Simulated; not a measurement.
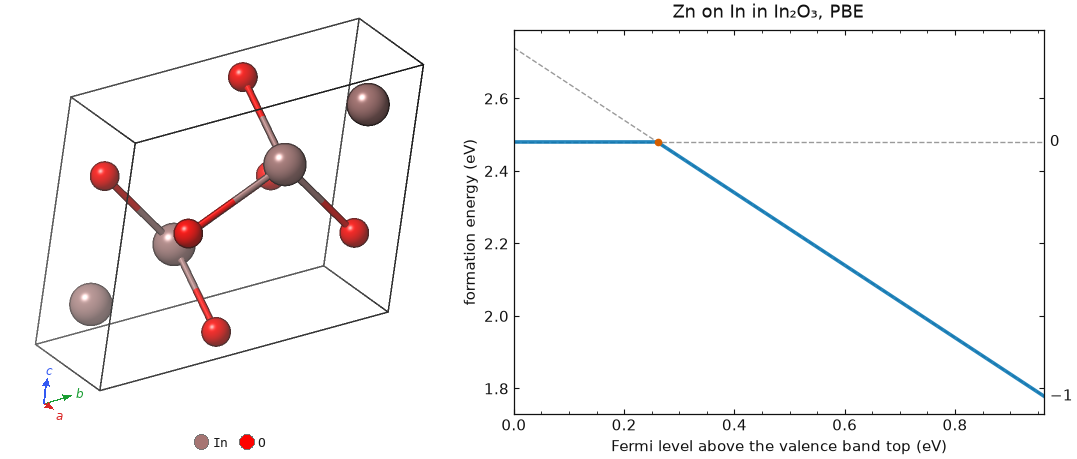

Figure. Formation energy of each charge state against the Fermi level for Zn on In in In₂O₃. The thick line follows the lowest charge state; the axis spans the host's computed gap. The cell is drawn beside the plot.

The stable charge changes at 0.26 eV (0/−1) above the valence band top. Of the charges run, the lowest is 0 at the valence band top, −1 at mid-gap and −1 at the conduction band bottom, 0.96 eV higher. With the Fermi level at mid-gap the formation energy is 2.3 eV against the elements' standard states.

How it was computed, with an electronic-structure code: plane-wave DFT with PAW datasets, no spin-orbit coupling: charge states of a defect in a supercell, each relaxed, energies with the Fermi level at the host's valence band top, point-charge and alignment terms added, levels over that top; states with a carrier in a band of the host get no energy and no level, and a charge is named only where none of them lies lower; host gap over the whole zone. Level: PBE.

```json
{"setting": "host atoms in supercell", "value": "40"}
{"setting": "wave cutoff", "value": "420 eV"}
{"setting": "k mesh", "value": "2×2×2"}
{"setting": "k shift", "value": "(0.5, 0.5, 0.5) (mesh steps)"}
{"setting": "xc grid", "value": "2"}
{"setting": "gaussian smearing", "value": "0.02 eV"}
{"setting": "start displacement", "value": "0 Å"}
{"setting": "electrons started on", "value": "no chosen atoms"}
{"setting": "host gap", "value": "0.962 eV"}
```

Cell as given: a = 5.879 Å, b = 5.879 Å, c = 5.879 Å, α = 56.61°, β = 56.61°, γ = 56.61°; 10 atoms.

Note: no random start, atoms held to the supercell's symmetry; small supercell.

Wall time of the runs with 40 atoms in the input: PBE single point, 2.4 s; PBE relaxation (2 runs), 35 to 89 s each. They ran on 8 threads of Arm Neoverse V2. Launch command: `dft run input.yaml --threads 8 --pin off --max-ram 16384MiB --backend cpu --events-out ev --progress --plain --runs-dir out`. The times give a sense of scale, and aren't a controlled comparison. The machines were shared, so the times are rough. The program was a development build.
